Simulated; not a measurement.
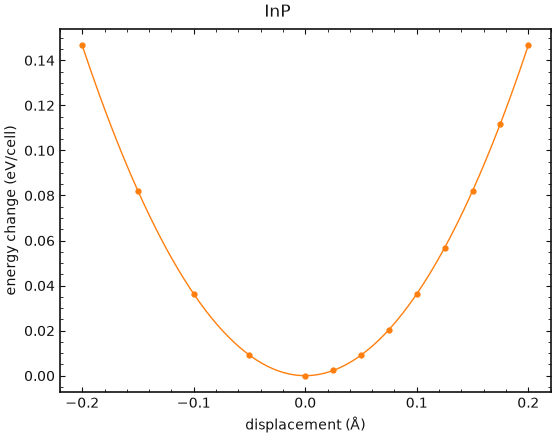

Plotted: energy change against displacement for InP, space group F-43m (No. 216).

Structure:
```xyz
2
Lattice="0.0000 2.9800 2.9800 2.9800 0.0000 2.9800 2.9800 2.9800 0.0000" Properties=species:S:1:pos:R:3 pbc="T T T"
In    0.0000    0.0000    0.0000
P     4.4701    4.4701    4.4701
```

Calculation: all atoms of one element of a crystal moved along a line, all else fixed, by plane-wave density functional theory with PAW datasets, free energies less that of the undisturbed cell; scalar-relativistic. Level: PBE, no spin polarisation.

- wave cutoff: 420 eV
- k mesh: 10×10×10
- occupations: Gaussian
- smearing width: 0.05 eV
- k shift: (0, 0, 0) (mesh steps)
- start: relaxed
- moved element: P
- direction: (0.7071, 0.7071, 0) (Cartesian unit vector)

The points at displacement −0.15, −0.05, 0.1 and 0.2 follow from computed ones by symmetry.

Is the starting structure at a minimum along this coordinate?

Yes: the energy rises on both sides of the starting structure, which is therefore a minimum along this path.

What does the calculation give for the harmonic force constant k (E = k x²/2 near the start)?

7.23 eV/Å².

Time and hardware: 9 of the runs behind this (PBE single point; inputs of 2 atoms) needed 2.6 to 11 s of wall time each (median 8.2 s), on 1 to 2 threads of Arm Neoverse V1 or Intel Xeon 6975P-C (Granite Rapids). The hosts were shared with other jobs. The program was a development build.
